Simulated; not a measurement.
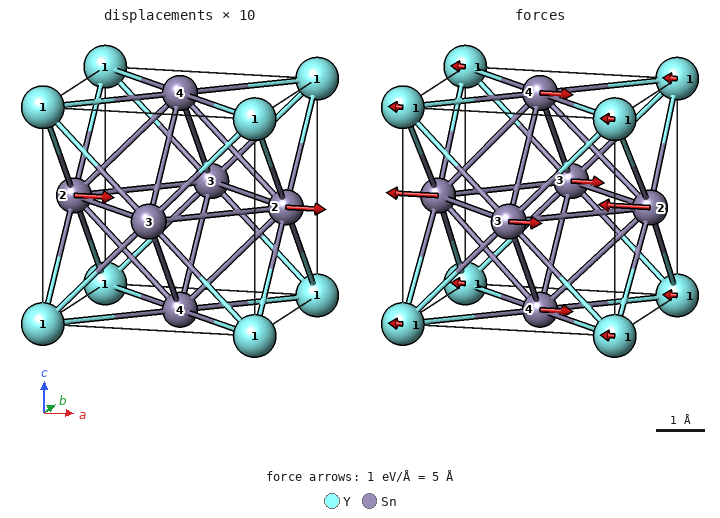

Left: a symmetric starting cell of YSn3, with red arrows for the displacements applied to it. Right: the displaced structure with the computed forces. Style: ball-and-stick. Shown: the cell of the calculation, slightly off an axis.

The calculation used DFT PBE, scalar-relativistic, plane waves, PAW. Set-up: plane-wave cutoff 420 eV; k-point mesh 8 × 8 × 8; occupations gaussian; smearing width 0.1 eV; no spin polarisation.

Describe the distortion and the response.

A single atom, Sn2, is moved by 0.09 Å along +a. No relaxation follows. The starting cell wasn't computed here and needn't be at equilibrium, so the pressure needn't be due to the change alone. Among the bonded contacts that change: Sn–Sn 3.299 → 3.236 to 3.364 Å. The space group (tolerance 0.01 Å) goes from Pm-3m (No. 221) to P4mm (No. 99). The pressure is 2.4 GPa (not all of it need come from the change, since the unchanged cell can be under pressure at this level too). The largest force is 0.23 eV/Å, on Sn2, along −a. The forces mostly point back along the displacements (cosine −0.72).

Timing: the PBE single point behind this (4 atoms in its input) took 19 s of wall time on one thread (processor not recorded). Launch command: `dft run input.yaml --threads 1 --pin off --max-ram 1331MiB --backend cpu --events-out ev --progress --plain --runs-dir out`. The program was a development build.
